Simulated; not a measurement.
**NbN: a line through an energy map**

How does the energy of NbN (P6_3/mmc, No. 194; 4 atoms in the cell) vary with lattice constant a (and b), at lattice constant c = 5.290 Å?

Method: DFT PBE, scalar-relativistic, plane waves, PAW.

16 further runs of the same task are left out: 16 set aside as unsound or not needed.

## 1. The system as given

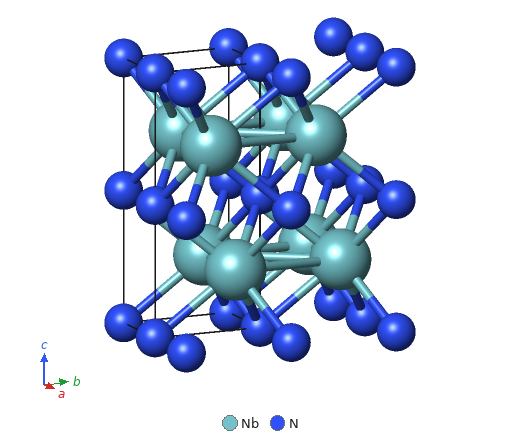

Start, viewed slightly off an axis; niobium teal, nitrogen blue. 2×2×1 cells are drawn. Atoms on the faces are drawn again on the opposite ones.

As a file:

```
Nb N
1.0
     2.98332    0.00000    0.00000
    -1.49166    2.58363    0.00000
     0.00000    0.00000    5.56852
Nb N
2 2
Cartesian
  0.0000 1.7224 1.3921
  1.4917 0.8612 4.1764
  0.0000 0.0000 0.0000
  0.0000 0.0000 2.7843
```

This cell was relaxed beforehand with the same method: volume 10.73 Å³/atom, gap on the mesh none (metal).

## 2. What is varied

The energy is mapped over the lattice constants a and c of the conventional cell.

First coordinate, lattice constant a (and b): 7 values from 2.775 to 3.192 Å. Second coordinate, lattice constant c: 7 values from 5.290 to 5.847 Å.

Nothing else is relaxed (symmetry fixes all fractional coordinates). Energies count from the relaxed crystal. Points are written as (first, second).

## 3. Point (2.775 Å, 5.290 Å)

The input, input.yaml:

```yaml
crystal:
  lattice:
    - [2.7745, 0.0, 0.0]
    - [-1.38725, 2.4027874828, 0.0]
    - [0.0, 0.0, 5.2901]
  atoms:
    - { symbol: Nb, position: [0.3333333333, 0.6666666667, 0.25] }
    - { symbol: Nb, position: [0.6666666667, 0.3333333333, 0.75] }
    - { symbol: "N", position: [0.0, 0.0, 0.0] }
    - { symbol: "N", position: [0.0, 0.0, 0.5] }
basis:
  ecutwfc: 520.0
kpoints:
  mp_grid: { grid: [15, 15, 8] }
hamiltonian:
  xc: pbe
  pseudopotentials: { kind: paw, paw: { folder: soft_1 } }
scf:
  occupations: { method: gaussian, width: 0.15 }
output:
  forces: true
  stress: true
  eigenvalues: true
```

The run is started by

```bash
$ dft run input.yaml --threads 2 --pin off --max-ram 4096MiB --backend cpu --events-out ev --progress --plain --runs-dir out
```

What it wrote, cut to the lines that bear on the results:

```text
Warning: RAYON_NUM_THREADS=2 ignored (pool sized by the plan → 2); use --threads N
[...]
Pseudopotentials: kind: paw
Pseudopotential: Nb, paw, valence charge 13, recommended cutoff 420 eV (normal), <dir>
Pseudopotential: N, paw, valence charge 5, recommended cutoff 420 eV (normal), <dir>
Functional definition: PBE
[...]
Crystal: 4 atoms, lattice volume = 35.267 Å³
Basis set: ecut = 520 eV, 943 PW (Γ), exchange–correlation on 48×48×80 points (8 copies of the dense FFT grid, shifted against one another)
Bands: 22, of which v1, the nominal top of the filled ones, is band 18 counted from 1 (17 counted from 0)
Symmetry: 24 space group operations
Space group: P63/mmc (ITA 194), of the structure as read, at distance tolerance 3.3e-5 Å
k-points: 135 of 1800
[...]
SCF iter   1: F=—  HF=-9876.779511 eV  |F-HF|=—  |Δ(HF+E_count)|=         —  Δρ=1.29e-1  dr2=6.17e0  ethr=3.10e-3  ⟨swp⟩=4.9  Hψ=12998  notcnv=0
[...]
SCF iter   7: F=-9875.192821 eV  HF=-9875.192821 eV  |F-HF|=1.66e-10  |Δ(HF+E_count)|=   3.16e-7  Δρ=1.01e-5  dr2=1.85e-8  ethr=2.78e-10  ⟨swp⟩=4.4  Hψ=15069  notcnv=0
[...]
SCF converged after 7 iterations
Free energy (F): -9875.192821 eV
[...]
E sigma→0 (E₀):  -9875.188993 eV
Entropy (-TS):   -0.007656 eV (-1.914 meV/atom)
Fermi energy:    24.776673 eV
[...]
--- Forces (eV/Å), atoms counted from 1 ---
  atom   1  Nb     0.00000000     0.00000000     0.00000000
  atom   2  Nb    -0.00000000    -0.00000000    -0.00000000
  atom   3  N      0.00000000    -0.00000000    -0.00000000
  atom   4  N      0.00000000    -0.00000000     0.00000000
[...]
--- Stress (GPa, compression-positive) ---
       99.081350       0.000000       0.000000
        0.000000      99.081350      -0.000000
        0.000000      -0.000000      85.469638
  P = ⅓ Tr σ = 94.5441 GPa (945.441 kbar)
--- Band table (eV; the first three rows and the last of 135) ---
  k-point 0: bands = ["-31.2311", "-31.0596", "-8.5720", "-7.0167", "-6.3664", "-6.3664", "-6.3142", "-6.3142", "6.1322", "9.7218", "14.8100", "18.6643", "18.6643", "19.9306", "19.9306", "20.9155", "21.4760", "23.3499", "23.3499", "25.2815", "25.2815", "25.3384"]
[...]
```

Wall time 6.9 s (2 threads of Arm Neoverse N1, shared host); peak memory 0.39 GiB.

That is 480 meV/atom from the zero.

## 4. Point (2.844 Å, 5.290 Å)

input.yaml: that of step 3 with these lines changed.

```diff
@@ -2,4 +2,4 @@
   lattice:
-    - [2.7745, 0.0, 0.0]
-    - [-1.38725, 2.4027874828, 0.0]
+    - [2.8441, 0.0, 0.0]
+    - [-1.42205, 2.4630628509, 0.0]
     - [0.0, 0.0, 5.2901]
```

The run is started by

```bash
$ dft run input.yaml --threads 2 --pin off --max-ram 4096MiB --backend cpu --events-out ev --progress --plain --runs-dir out
```

What it wrote, cut to the lines that bear on the results:

```text
Warning: RAYON_NUM_THREADS=2 ignored (pool sized by the plan → 2); use --threads N
[...]
[... 4 set-up lines as earlier in the session ...]
[...]
Crystal: 4 atoms, lattice volume = 37.058 Å³
Basis set: ecut = 520 eV, 1015 PW (Γ), exchange–correlation on 48×48×80 points (8 copies of the dense FFT grid, shifted against one another)
Bands: 22, of which v1, the nominal top of the filled ones, is band 18 counted from 1 (17 counted from 0)
[... 2 set-up lines as earlier in the session ...]
k-points: 135 of 1800
[...]
SCF iter   1: F=—  HF=-9877.659602 eV  |F-HF|=—  |Δ(HF+E_count)|=         —  Δρ=1.23e-1  dr2=6.18e0  ethr=3.10e-3  ⟨swp⟩=4.9  Hψ=12831  notcnv=0
[...]
SCF iter   7: F=-9876.091624 eV  HF=-9876.091624 eV  |F-HF|=5.31e-10  |Δ(HF+E_count)|=   1.41e-7  Δρ=9.38e-6  dr2=1.92e-8  ethr=2.78e-10  ⟨swp⟩=6.9  Hψ=14744  notcnv=0
[...]
SCF converged after 7 iterations
Free energy (F): -9876.091624 eV
[...]
E sigma→0 (E₀):  -9876.087215 eV
Entropy (-TS):   -0.008816 eV (-2.204 meV/atom)
Fermi energy:    23.537041 eV
[...]
--- Forces (eV/Å), atoms counted from 1 ---
  atom   1  Nb     0.00000000    -0.00000000     0.00000000
  atom   2  Nb     0.00000000     0.00000000    -0.00000000
  atom   3  N      0.00000000     0.00000000    -0.00000000
  atom   4  N      0.00000000    -0.00000000     0.00000000
[...]
--- Stress (GPa, compression-positive) ---
       63.040091       0.000000       0.000000
       -0.000000      63.040091      -0.000000
        0.000000      -0.000000      64.782205
  P = ⅓ Tr σ = 63.6208 GPa (636.208 kbar)
--- Band table (eV; the first three rows and the last of 135) ---
[... band rows left out ...]
[...]
```

Wall time 6.7 s (2 threads of Arm Neoverse N1, shared host); peak memory 0.39 GiB.

That is 256 meV/atom from the zero.

## 5. The run at (2.914 Å, 5.290 Å)

input.yaml: that of step 4 with these lines changed.

```diff
@@ -2,4 +2,4 @@
   lattice:
-    - [2.8441, 0.0, 0.0]
-    - [-1.42205, 2.4630628509, 0.0]
+    - [2.9137, 0.0, 0.0]
+    - [-1.45685, 2.523338219, 0.0]
     - [0.0, 0.0, 5.2901]
```

The run is started by

```bash
$ dft run input.yaml --threads 2 --pin off --max-ram 4096MiB --backend cpu --events-out ev --progress --plain --runs-dir out
```

What it wrote, cut to the lines that bear on the results:

```text
Warning: RAYON_NUM_THREADS=2 ignored (pool sized by the plan → 2); use --threads N
[...]
[... 4 set-up lines as earlier in the session ...]
[...]
Crystal: 4 atoms, lattice volume = 38.894 Å³
Basis set: ecut = 520 eV, 1087 PW (Γ), exchange–correlation on 48×48×80 points (8 copies of the dense FFT grid, shifted against one another)
Bands: 22, of which v1, the nominal top of the filled ones, is band 18 counted from 1 (17 counted from 0)
[... 1 set-up line as earlier in the session ...]
Space group: P63/mmc (ITA 194), of the structure as read, at distance tolerance 3.4e-5 Å
k-points: 135 of 1800
[...]
SCF iter   1: F=—  HF=-9878.190231 eV  |F-HF|=—  |Δ(HF+E_count)|=         —  Δρ=1.17e-1  dr2=6.20e0  ethr=3.10e-3  ⟨swp⟩=5.1  Hψ=27692  notcnv=0
[...]
SCF iter   7: F=-9876.639572 eV  HF=-9876.639572 eV  |F-HF|=1.88e-8  |Δ(HF+E_count)|=   6.07e-8  Δρ=1.16e-5  dr2=4.65e-8  ethr=2.78e-10  ⟨swp⟩=10.3  Hψ=16522  notcnv=0
[...]
SCF converged after 7 iterations
Free energy (F): -9876.639572 eV
[...]
E sigma→0 (E₀):  -9876.634598 eV
Entropy (-TS):   -0.009947 eV (-2.487 meV/atom)
Fermi energy:    22.380151 eV
[...]
--- Forces (eV/Å), atoms counted from 1 ---
  atom   1  Nb     0.00000000     0.00000000     0.00000000
  atom   2  Nb    -0.00000000    -0.00000000     0.00000000
  atom   3  N      0.00000000     0.00000000     0.00000000
  atom   4  N      0.00000000    -0.00000000     0.00000000
[...]
--- Stress (GPa, compression-positive) ---
       33.752102       0.000000       0.000000
        0.000000      33.752102      -0.000000
        0.000000      -0.000000      48.118308
  P = ⅓ Tr σ = 38.5408 GPa (385.408 kbar)
--- Band table (eV; the first three rows and the last of 135) ---
[... band rows left out ...]
[...]
```

Wall time 9 s (2 threads of Arm Neoverse N1, shared host); peak memory 0.41 GiB.

On the map this point reads 119 meV/atom.

## 6. Grid point (2.983 Å, 5.290 Å)

input.yaml: that of step 5 with these lines changed.

```diff
@@ -2,4 +2,4 @@
   lattice:
-    - [2.9137, 0.0, 0.0]
-    - [-1.45685, 2.523338219, 0.0]
+    - [2.9833220053, 0.0, 0.0]
+    - [-1.4916610027, 2.5836326442, 0.0]
     - [0.0, 0.0, 5.2901]
```

The run is started by

```bash
$ dft run input.yaml --threads 2 --pin off --max-ram 4096MiB --backend cpu --events-out ev --progress --plain --runs-dir out
```

What it wrote, cut to the lines that bear on the results:

```text
[...]
SCF converged after 7 iterations
Free energy (F): -9876.892048 eV
[...]
E sigma→0 (E₀):  -9876.886540 eV
Entropy (-TS):   -0.011016 eV (-2.754 meV/atom)
Fermi energy:    21.292836 eV
[...]
--- Forces (eV/Å), atoms counted from 1 ---
  atom   1  Nb     0.00000000     0.00000000     0.00000000
  atom   2  Nb    -0.00000000    -0.00000000     0.00000000
  atom   3  N      0.00000000     0.00000000    -0.00000000
  atom   4  N     -0.00000000     0.00000000     0.00000000
[...]
--- Stress (GPa, compression-positive) ---
       10.239826       0.000000       0.000000
       -0.000000      10.239826       0.000000
        0.000000       0.000000      34.530323
  P = ⅓ Tr σ = 18.3367 GPa (183.367 kbar)
--- Band table (eV; the first three rows and the last of 135) ---
  k-point 0: bands = ["-34.8433", "-34.7241", "-11.7138", "-10.6558", "-10.4039", "-10.4039", "-10.3437", "-10.3437", "3.4463", "6.3348", "11.9981", "15.3915", "15.3915", "16.6151", "16.6151", "18.5552", "18.6957", "20.0294", "20.0294", "21.1339", "21.1339", "21.9441", "23.4841", [...]
[...]
```

Wall time 9.4 s (2 threads of Arm Neoverse N1, shared host); peak memory 0.42 GiB.

On the map this point reads 56 meV/atom.

## 7. The run at (3.053 Å, 5.290 Å)

input.yaml: that of step 6 with these lines changed.

```diff
@@ -2,4 +2,4 @@
   lattice:
-    - [2.9833220053, 0.0, 0.0]
-    - [-1.4916610027, 2.5836326442, 0.0]
+    - [3.0529, 0.0, 0.0]
+    - [-1.52645, 2.6438889552, 0.0]
     - [0.0, 0.0, 5.2901]
```

The run is started by

```bash
$ dft run input.yaml --threads 2 --pin off --max-ram 4096MiB --backend cpu --events-out ev --progress --plain --runs-dir out
```

What it wrote, cut to the lines that bear on the results:

```text
[...]
SCF converged after 8 iterations
Free energy (F): -9876.898243 eV
[...]
E sigma→0 (E₀):  -9876.892287 eV
Entropy (-TS):   -0.011913 eV (-2.978 meV/atom)
Fermi energy:    20.270331 eV
[...]
--- Forces (eV/Å), atoms counted from 1 ---
  atom   1  Nb    -0.00000000    -0.00000000     0.00000000
  atom   2  Nb    -0.00000000     0.00000000    -0.00000000
  atom   3  N      0.00000000     0.00000000     0.00000000
  atom   4  N      0.00000000     0.00000000     0.00000000
[...]
--- Stress (GPa, compression-positive) ---
       -8.399120      -0.000000       0.000000
        0.000000      -8.399120      -0.000000
        0.000000      -0.000000      23.412283
  P = ⅓ Tr σ = 2.2047 GPa (22.047 kbar)
--- Band table (eV; the first three rows and the last of 135) ---
  k-point 0: bands = ["-35.9341", "-35.8284", "-12.6816", "-11.7509", "-11.5779", "-11.5779", "-11.5162", "-11.5162", "2.6870", "5.4033", "11.2328", "14.4572", "14.4572", "15.6821", "15.6821", "17.8473", "17.9221", "19.0486", "19.0486", "19.9398", "19.9398", "20.8947", "22.0600", [...]
[...]
```

Wall time 10 s (2 threads of Arm Neoverse N1, shared host); peak memory 0.42 GiB.

Energy on the map's scale: 54 meV/atom.

## 8. Changing settings: preconditioner local_kerker, accuracy medium, ecutwfc left out

input.yaml: that of step 7 with these lines changed.

```diff
@@ -10,4 +10,2 @@
     - { symbol: "N", position: [0.0, 0.0, 0.5] }
-basis:
-  ecutwfc: 520.0
 kpoints:
@@ -19,5 +17,7 @@
   occupations: { method: gaussian, width: 0.15 }
+  mixing: { preconditioner: local_kerker }
 output:
   forces: true
+  eigenvalues: true
   stress: true
-  eigenvalues: true
+accuracy: medium
```

The run is started by

```bash
$ dft run input.yaml --threads 2 --pin off --max-ram 4096MiB --backend cpu --events-out ev --progress --plain --runs-dir out
```

What it wrote, cut to the lines that bear on the results:

```text
Warning: RAYON_NUM_THREADS=2 ignored (pool sized by the plan → 2); use --threads N
[...]
[... 4 set-up lines as earlier in the session ...]
[...]
Crystal: 4 atoms, lattice volume = 42.699 Å³
Basis set: ecut = 420 eV, 845 PW (Γ), exchange–correlation on 48×48×72 points (8 copies of the dense FFT grid, shifted against one another)
Bands: 22, of which v1, the nominal top of the filled ones, is band 18 counted from 1 (17 counted from 0)
[... 1 set-up line as earlier in the session ...]
Space group: P63/mmc (ITA 194), of the structure as read, at distance tolerance 3.5e-5 Å
k-points: 135 of 1800
[...]
SCF iter   1: F=—  HF=-9878.408435 eV  |F-HF|=—  |Δ(HF+E_count)|=         —  Δρ=1.06e-1  dr2=6.25e0  ethr=3.10e-3  ⟨swp⟩=5.1  Hψ=26300  notcnv=0
[...]
SCF iter   7: F=-9876.893001 eV  HF=-9876.893001 eV  |F-HF|=1.65e-9  |Δ(HF+E_count)|=   2.15e-8  Δρ=2.91e-6  dr2=2.99e-9  ethr=2.78e-10  ⟨swp⟩=9.3  Hψ=13344  notcnv=0
[...]
SCF converged after 7 iterations
Free energy (F): -9876.893001 eV
[...]
E sigma→0 (E₀):  -9876.887044 eV
Entropy (-TS):   -0.011914 eV (-2.979 meV/atom)
Fermi energy:    20.270213 eV
[...]
--- Forces (eV/Å), atoms counted from 1 ---
  atom   1  Nb     0.00000000    -0.00000000     0.00000000
  atom   2  Nb    -0.00000000     0.00000000    -0.00000000
  atom   3  N      0.00000000    -0.00000000     0.00000000
  atom   4  N      0.00000000     0.00000000     0.00000000
[...]
--- Stress (GPa, compression-positive) ---
       -8.392585       0.000000       0.000000
        0.000000      -8.392585      -0.000000
        0.000000      -0.000000      23.423504
  P = ⅓ Tr σ = 2.2128 GPa (22.128 kbar)
--- Band table (eV; the first three rows and the last of 135) ---
[... band rows left out ...]
[...]
```

Wall time 7.5 s (2 threads of Arm Neoverse N1, shared host); peak memory 0.38 GiB.

| run | ending | energy change | pressure (GPa) | gap (eV) | force (eV/Å) | cycles | time |
| --- | --- | --- | --- | --- | --- | --- | --- |
| step 7 | converged | 0 | 2.2 | 0.00 | 0.00 | 8 | 10 s |
| variant | converged | +1.3 meV/atom | 2.2 | 0.00 | 0.00 | 7 | 7.5 s |

Changing the mixing, accuracy level and cutoff moves the energy by +1.3 meV/atom.

## 9. Point (3.123 Å, 5.290 Å)

input.yaml: that of step 7 with these lines changed.

```diff
@@ -2,4 +2,4 @@
   lattice:
-    - [3.0529, 0.0, 0.0]
-    - [-1.52645, 2.6438889552, 0.0]
+    - [3.1225, 0.0, 0.0]
+    - [-1.56125, 2.7041643233, 0.0]
     - [0.0, 0.0, 5.2901]
```

The run is started by

```bash
$ dft run input.yaml --threads 2 --pin off --max-ram 4096MiB --backend cpu --events-out ev --progress --plain --runs-dir out
```

What it wrote, cut to the lines that bear on the results:

```text
[...]
SCF converged after 8 iterations
Free energy (F): -9876.701378 eV
[...]
E sigma→0 (E₀):  -9876.694647 eV
Entropy (-TS):   -0.013461 eV (-3.365 meV/atom)
Fermi energy:    19.299358 eV
[...]
--- Forces (eV/Å), atoms counted from 1 ---
  atom   1  Nb     0.00000000    -0.00000000     0.00000000
  atom   2  Nb    -0.00000000     0.00000000     0.00000000
  atom   3  N      0.00000000     0.00000000    -0.00000000
  atom   4  N      0.00000000    -0.00000000     0.00000000
[...]
--- Stress (GPa, compression-positive) ---
      -22.958800       0.000000       0.000000
       -0.000000     -22.958800       0.000000
        0.000000       0.000000      14.213261
  P = ⅓ Tr σ = -10.5681 GPa (-105.681 kbar)
--- Band table (eV; the first three rows and the last of 135) ---
  k-point 0: bands = ["-36.9713", "-36.8775", "-13.6101", "-12.7907", "-12.6797", "-12.6797", "-12.6170", "-12.6170", "1.9845", "4.5517", "10.5349", "13.5892", "13.5892", "14.8208", "14.8208", "17.1632", "17.2077", "18.1219", "18.1219", "18.8251", "18.8251", "19.8867", "20.7371", [...]
[...]
```

Run time: 12 s. Hardware: 2 threads of Arm Neoverse N1, shared host; peak memory 0.43 GiB.

Energy on the map's scale: 103 meV/atom.

## 10. Point (3.192 Å, 5.290 Å)

input.yaml: that of step 9 with these lines changed.

```diff
@@ -2,4 +2,4 @@
   lattice:
-    - [3.1225, 0.0, 0.0]
-    - [-1.56125, 2.7041643233, 0.0]
+    - [3.1922, 0.0, 0.0]
+    - [-1.5961, 2.7645262939, 0.0]
     - [0.0, 0.0, 5.2901]
```

The run is started by

```bash
$ dft run input.yaml --threads 2 --pin off --max-ram 4096MiB --backend cpu --events-out ev --progress --plain --runs-dir out
```

What it wrote, cut to the lines that bear on the results:

```text
[...]
SCF converged after 8 iterations
Free energy (F): -9876.338520 eV
[...]
E sigma→0 (E₀):  -9876.330999 eV
Entropy (-TS):   -0.015043 eV (-3.761 meV/atom)
Fermi energy:    18.371338 eV
[...]
--- Forces (eV/Å), atoms counted from 1 ---
  atom   1  Nb     0.00000000     0.00000000     0.00000000
  atom   2  Nb     0.00000000    -0.00000000     0.00000000
  atom   3  N      0.00000000    -0.00000000    -0.00000000
  atom   4  N      0.00000000     0.00000000     0.00000000
[...]
--- Stress (GPa, compression-positive) ---
      -34.158522       0.000000       0.000000
        0.000000     -34.158522       0.000000
        0.000000       0.000000       6.563241
  P = ⅓ Tr σ = -20.5846 GPa (-205.846 kbar)
--- Band table (eV; the first three rows and the last of 135) ---
  k-point 0: bands = ["-37.9580", "-37.8748", "-14.5015", "-13.7795", "-13.7162", "-13.7162", "-13.6532", "-13.6532", "1.3316", "3.7692", "9.8952", "12.7806", "12.7806", "14.0224", "14.0224", "16.4937", "16.5433", "17.2447", "17.2447", "17.7815", "17.7815", "18.9186", "19.5107", [...]
[...]
```

Run time: 12 s. Hardware: 2 threads of Arm Neoverse N1, shared host; peak memory 0.43 GiB.

That is 194 meV/atom from the zero.

## 11. What came out

| lattice constant a (and b) (Å) | step | energy (meV/atom) | slope (meV/atom per Å) | pressure (GPa) |
| --- | --- | --- | --- | --- |
| 2.775 | 3 | 480 | −3930 | 95 |
| 2.844 | 4 | 256 | −2563 | 64 |
| 2.914 | 5 | 119 | −1406 | 39 |
| 2.983 | 6 | 56 | −437 | 18 |
| 3.053 | 7 | 54 | 367 | 2 |
| 3.123 | 9 | 103 | 1025 | −11 |
| 3.192 | 10 | 194 | 1559 | −21 |

Energies count from the relaxed crystal. Slopes come from the forces (and the stress, where the cell changes), not from differences of energies.

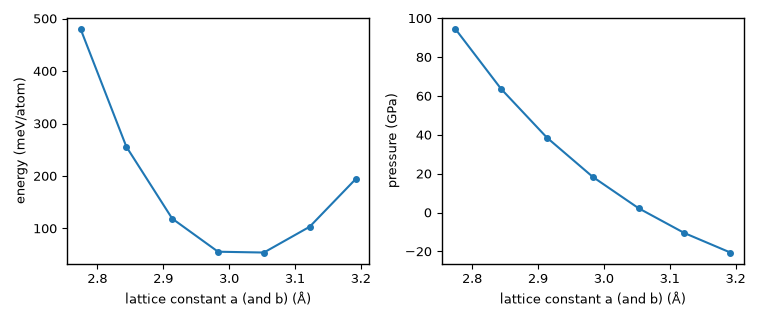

Energy and pressure along the line.

| run | outcome |
| --- | --- |
| step 8, run with preconditioner local_kerker, accuracy medium, ecutwfc left out (against step 7) | +1.3 meV/atom |

The lowest point of the line is at 3.053 Å, 54 meV/atom from the zero. Energies and slopes round the minimum, fitted together, put the minimum at 3.0195 Å, with a curvature of about 11000 meV/atom per Å². The highest point computed, at 2.775 Å, lies 426 meV/atom above the lowest. This is one cut through a surface in two coordinates; the map's lowest point lies off it.
